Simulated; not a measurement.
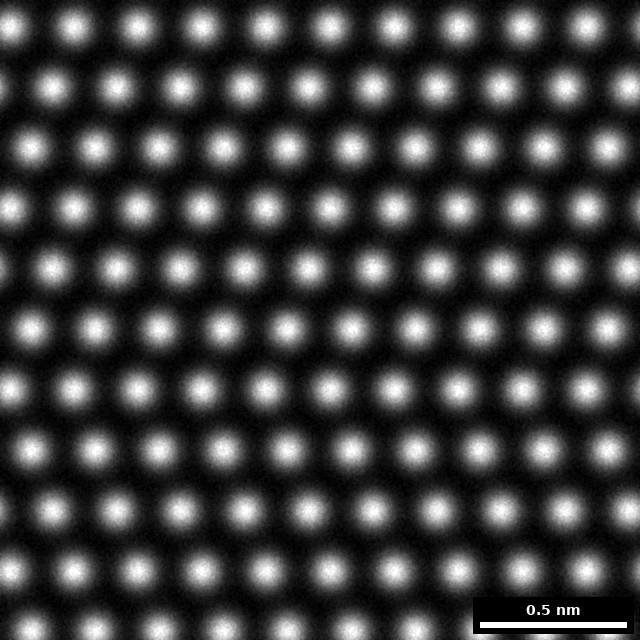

iDPC-like image of Co (Fm-3m, No. 225) along [110]. Simulated as the projected potential of neutral atoms (B = 0.5 Å²) blurred by a 0.77 Å probe, the thin-sample limit of integrated differential phase contrast. Shot noise was added.

One planar defect was built into the perfect crystal by geometry alone, without relaxation. Host structure: the input geometry of a calculation.

Find the planar defect and say what kind it is.

A twin boundary runs horizontally about 13 Å below the top edge. The part above it is the mirror image of the part below, so slanted rows of columns change direction there; the row on the boundary belongs to both.

Timing: the run behind this (2 atoms in its input) needed 5.5 s of wall time on 2 threads (processor not recorded). The program was a development build.
